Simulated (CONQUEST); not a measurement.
# A series of single points on TiRh

System: TiRh (P4/mmm, 2 atoms in the cell).
Method: Kohn-Sham DFT of a periodic cell, PBE, PseudoDojo NC PBE, no spin polarisation (CONQUEST 1.3).

The 7 runs differ only in the geometry, by an even scaling of the cell at fixed fractional positions. The structure derives from an entry of the Crystallography Open Database.

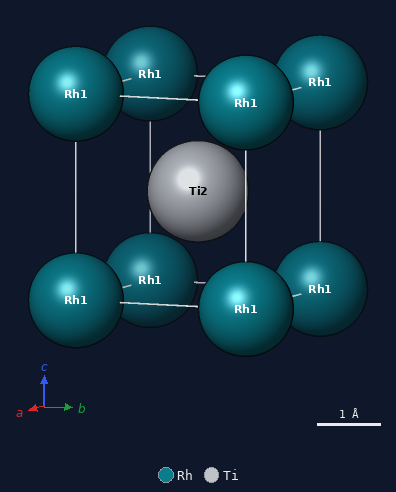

Figure 1. The structure of run 4 (spheres-only view of the cell of the calculation, seen slightly off an axis; atoms are numbered from 1 in the order of the input). An atom can appear more than once, as a periodic image.

### Input of run 4
```
IO.Title TiRh
IO.Coordinates coords.dat
IO.FractionalAtomicCoords T
IO.Iprint 2
IO.Iprint_init 1
General.NumberOfSpecies 2
General.PseudopotentialType hamann
AtomMove.TypeOfRun static
AtomMove.FullStress T
Grid.PointsAlongX 32
Grid.PointsAlongY 32
Grid.PointsAlongZ 36
DM.SolutionMethod diagon
Diag.MPMesh T
Diag.GammaCentred T
Diag.MPMeshX 9
Diag.MPMeshY 9
Diag.MPMeshZ 8
Diag.kT 0.00183747
minE.SCTolerance 1e-6
SC.MaxIters 100
IO.AtomChargeOutput T
%block ChemicalSpeciesLabel
1 102.910 Rh
2 47.880 Ti
%endblock
```

Command:
```bash
OMP_NUM_THREADS=1 Conquest
```

Lattice vectors (Å) and fractional positions of run 4:
```
   2.988000    0.000000    0.000000
   0.000000    2.988000    0.000000
   0.000000    0.000000    3.350000
Rh  0.000000  0.000000  0.000000
Ti  0.500000  0.500000  0.500000
```

Run 2 has the same physical settings and fractional positions; its lattice vectors (Å) are:
```
   2.947617    0.000000    0.000000
   0.000000    2.947617    0.000000
   0.000000    0.000000    3.304724
```

### Results, with one run withheld

```tsv
run	volume per atom (Å³)	free energy per atom, from the lowest run given (meV)	pressure (GPa)
1	14.057	49.64	15.97
2	14.356	?	?
3	14.656	8.39	6.20
4	14.955	0.38	2.42
5	15.254	0.00	−1.76
6	15.553	6.24	−4.82
7	15.852	18.17	−8.05
```

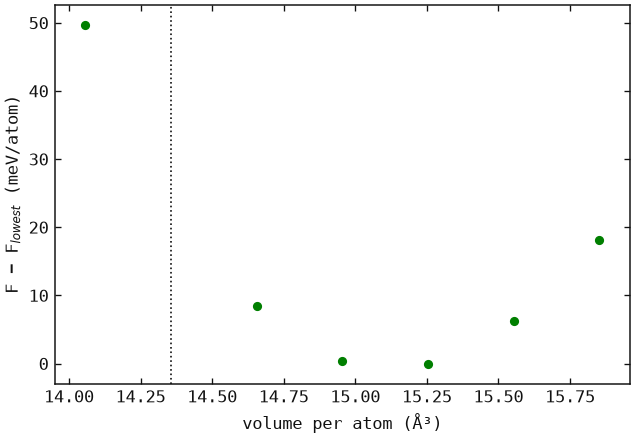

Figure 2. Free energy per atom of the runs given; the dotted line marks run 2.

What should run 2 give?

A cubic polynomial in V^(−2/3) (the Birch–Murnaghan form), fitted to the 6 runs given, misses them by at most 0.10 meV per atom. With x = V^(−2/3) − 0.16416 Å⁻², it reads F = −0.32795 + 954.6 x + 7.4655e+05 x² + 1.1542e+06 x³ (meV per atom). At run 2 it gives 24.42 meV per atom, and the run itself gives 24.19. The slope of the fit gives a pressure −dF/dV of 10.97 GPa there, and the run prints 11.02 GPa. The fit has its minimum at 15.123 Å³ per atom, where V d²F/dV² gives 187 GPa. Cell shape and fractional positions are held, so this is the stiffness under even scaling; the relaxed bulk modulus wasn't computed.

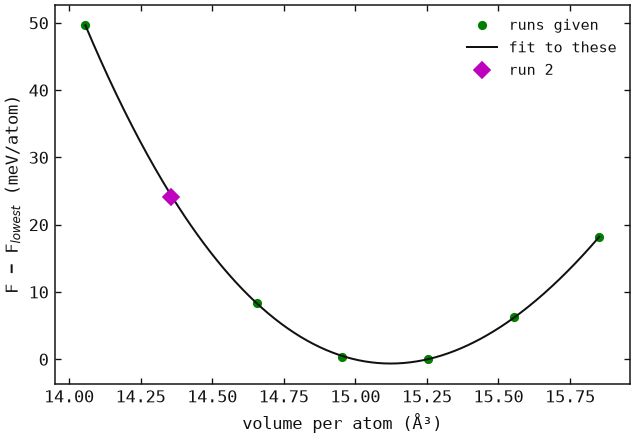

Figure 3. The fit and the withheld run.

### Some lines of the output (run 2)
```
[...]
          DFT Total Energy                 :      -176.679071135211785 Ha
          Free Energy (E-TS)               :      -176.682590209055263 Ha
          DFT Total Energy                 :      -176.678542732939263 Ha
          Free Energy (E-TS)               :      -176.682222399851071 Ha
          DFT Total Energy                 :      -176.681468188061302 Ha
          Free Energy (E-TS)               :      -176.682221112914078 Ha
          DFT Total Energy                 :      -176.681479031670847 Ha
          Free Energy (E-TS)               :      -176.682220494152290 Ha
          DFT Total Energy                 :      -176.681479424275636 Ha
          Free Energy (E-TS)               :      -176.682221243865115 Ha
          DFT Total Energy                 :      -176.681480158830993 Ha
      | Free Energy as E-TS      =      -176.682221243865115 Ha
      |* DFT total energy        =      -176.681480158830993 Ha
    force: Average pressure:     11.02286476 GPa
```

Notes: With a small basis of atomic orbitals these values can differ much from converged plane-wave results.

Run times: 7 timed runs behind this (PBE equation of state) needed 89 s to 1.9 min of wall time each (median 96 s), on one thread of Intel Xeon 6975P-C (Granite Rapids). The hosts were shared with other jobs.
